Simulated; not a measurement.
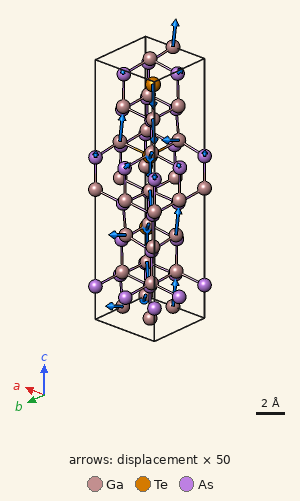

This is a relaxation of a defect cell of composition Ga8TeAs7 (cell charge +1). The starting structure is drawn; blue arrows show the displacements, magnified 50 times.

The picture is a ball-and-stick view of the conventional cell (3 times the calculation's cell), seen from a free direction. Lengths and directions refer to the drawn axes.

Computed with an electronic-structure code, DFT LDA, scalar-relativistic, plane waves, PAW; settings changed.

The input:
```yaml
crystal:
  lattice:
    - [0.0, 5.603381592, -5.603381592]
    - [5.603381592, 5.603381592, 0.0]
    - [5.603381592, 0.0, -5.603381592]
  atoms:
    - { symbol: Ga, position: [0.5003623737, -0.0036121284, 0.5026627454] }
    - { symbol: Ga, position: [0.4999503948, 0.5014163476, 0.502441149] }
    - { symbol: Ga, position: [-0.0102013994, -0.0113630871, 0.5334548782] }
    - { symbol: Ga, position: [-0.0055170712, 0.5016955205, 0.5029858904] }
    - { symbol: Ga, position: [0.52018878, -0.0044330107, -0.0028608561] }
    - { symbol: Ga, position: [0.4999123741, 0.5015736506, -0.0018599925] }
    - { symbol: Ga, position: [-0.0136927813, -0.0098837064, -0.0073170688] }
    - { symbol: Ga, position: [-0.0040923546, 0.5253495067, -0.0099324655] }
    - { symbol: Te, position: [0.116824665, 0.126826653, 0.1287053028] }
    - { symbol: As, position: [0.127171295, 0.6215573294, 0.1301463679] }
    - { symbol: As, position: [0.620135056, 0.128680018, 0.1298890396] }
    - { symbol: As, position: [0.6206093579, 0.6220694514, 0.1297072055] }
    - { symbol: As, position: [0.1275087149, 0.128938312, 0.6227945169] }
    - { symbol: As, position: [0.1272467111, 0.6215772382, 0.6231106183] }
    - { symbol: As, position: [0.6201788809, 0.1286287564, 0.623367259] }
    - { symbol: As, position: [0.6233320991, 0.6251496305, 0.62674791] }
  host:
    lattice:
      - [0.0, 2.801690796, 2.801690796]
      - [2.801690796, 0.0, 2.801690796]
      - [2.801690796, 2.801690796, 0.0]
    atoms:
      - { symbol: Ga, position: [0.0, 0.0, 0.0] }
      - { symbol: As, position: [0.75, 0.75, 0.75] }
total_charge: 1
basis:
  ecutwfc: 420
  xc_grid: 2
kpoints:
  mp_grid: { grid: [3, 3, 3], shift: [0.0, 0.0, 0.0] }
hamiltonian:
  xc: lda
scf:
  occupations: { method: gaussian, width: 0.02 }
  n_extra_bands: 4
output:
  forces: true
  eigenvalues: true
relax:
  adjacent_minimum: "off"
  f_tol: 0.025
  max_steps: 45
```

Command:
```bash
dft run input.yaml --threads 4 --pin off --max-ram 8192MiB --backend cpu --events-out ev --progress --plain --runs-dir out
```

Q: What happened in the run?

A: The atom that moves furthest is Ga5 (0.046 Å along [−3 3 −2]). Largest moves by element: Ga 0.046 Å, Te 0.041 Å, As 0.013 Å. The cell doesn't change. Some distances before and after: Ga8–As12 2.436 → 2.394 Å, Ga5–As12 2.422 → 2.394 Å, Ga5–As11 2.372 → 2.394 Å, Ga8–Te9 2.580 → 2.601 Å. Bond angles that change, for instance: Ga5–Te9–Ga8 107.2° → 109.4°, Te9–Ga3–As15 102.8° → 104.9°. The energy falls by 29.5 meV per cell of the calculation in 2 accepted moves (3 points after the start). The largest force component goes from 0.38 to 0.0069 eV/Å. 1 step only repeated the SCF at the same geometry. Cost: 87 s on 4 threads of Intel(R) Xeon(R) Processor @ 2.10GHz (Emerald Rapids), with other jobs on the host, peak memory 1.5 GiB.

Limits of the set-up: the periodic images lie only 7.9 Å apart, so the values are limited by the cell's size; the cell is charged, on a uniform background, and energies carry no finite-size correction.
